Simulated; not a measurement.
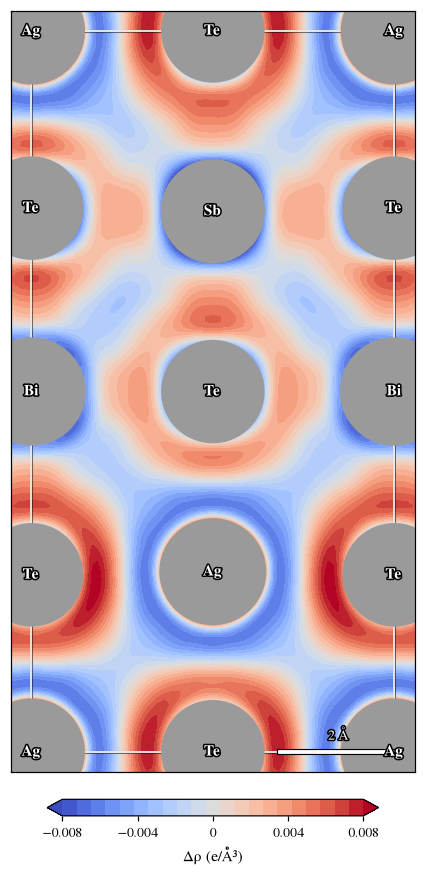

Ag$_{2}$BiSbTe$_{4}$: difference of two self-consistent densities at the same geometry, ρ(r2SCAN) − ρ(PBE), on the (010) plane of the conventional cell. Grey discs cover the cores, where the PAW densities can't be compared. Cores are masked to 0.9 Å (Ag), 0.9 Å (Sb), 0.9 Å (Bi) and 0.9 Å (Te).

Space group I-4m2. Spin-orbit coupling, left out here, splits and shifts the levels of such heavy elements, by tenths of an eV up to several eV. The cell comes from a database of computed structures, not from a measurement.

Both runs: unnamed code, scalar-relativistic, plane waves and PAW, same cutoff, k-points and PAW files (made with PBE).

### What differs between the two levels of theory?

Against PBE, and outside the masked cores, the largest gain, 0.009 e/Å³, lies 1.1 Å from a tellurium nucleus, and the largest loss lies at the edge of the masked core of Sb.
- Bader charges are Ag +0.17, Sb +0.47, Bi +0.68 and Te −0.37 e with PBE and Ag +0.26, Sb +0.52, Bi +0.75 and Te −0.45 e with r2SCAN.
- At this volume the pressure is 0 GPa with PBE and −1 GPa with r2SCAN.

Run times: 2.2 min (r2SCAN) and 110 s (base cell), on 2 threads of Arm Neoverse N1, on a shared host.
